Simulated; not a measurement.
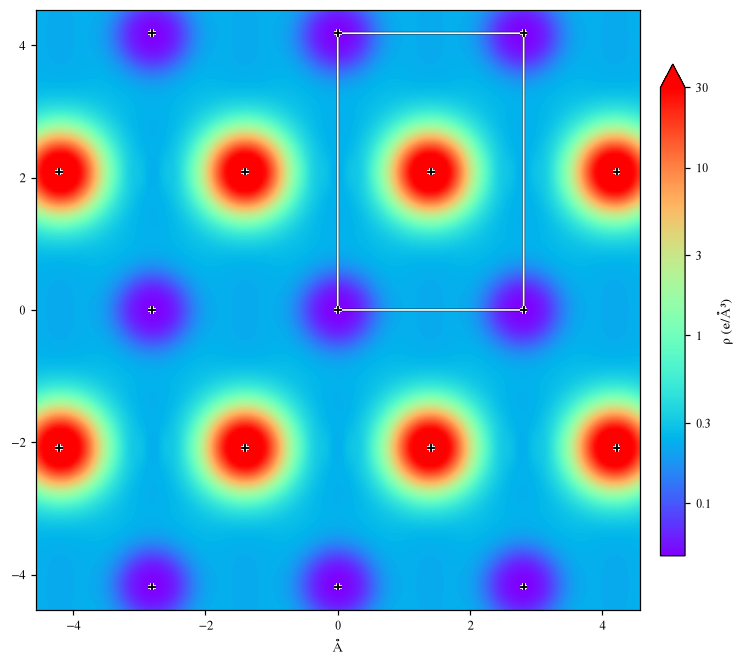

The valence pseudo-density on a plane through atoms (crosses mark nuclei in the plane).

Computed with DFT PBEsol, scalar-relativistic, plane waves, PAW.

Candidates:
A. NbN, a = 2.96 Å, b = 2.96 Å, c = 5.51 Å, α = 90.00°, β = 90.00°, γ = 120.00°. Space group P6₃/mmc; PAW files of the earlier set (soft_1).
B. AlNi, a = 2.81 Å, b = 2.81 Å, c = 3.10 Å, α = 90.00°, β = 90.00°, γ = 90.00°. Space group P4/mmm; a point of a scan over the structure, not its minimum; a structure from a database of computed crystals, not necessarily the ambient phase; computed pressure about −6 GPa in this cell; computed without spin polarisation; PAW files of the earlier set (soft_1).

Which candidate gave the map?

Candidate B: AlNi on the (011) plane of the conventional cell, which holds Al and Ni. Al–Ni (2.52 Å): ρ is about 0.29 e/Å³ halfway. Al–Al (2.81 Å): the density is about 0.22 e/Å³ at the midpoint.

Timing: of two timed runs behind this (PBEsol single point; inputs of 2 to 4 atoms), the shorter took 10 s of wall time and the longer 19 s, on 2 threads of Arm Neoverse N1. The hosts were shared, and the program was a development build.
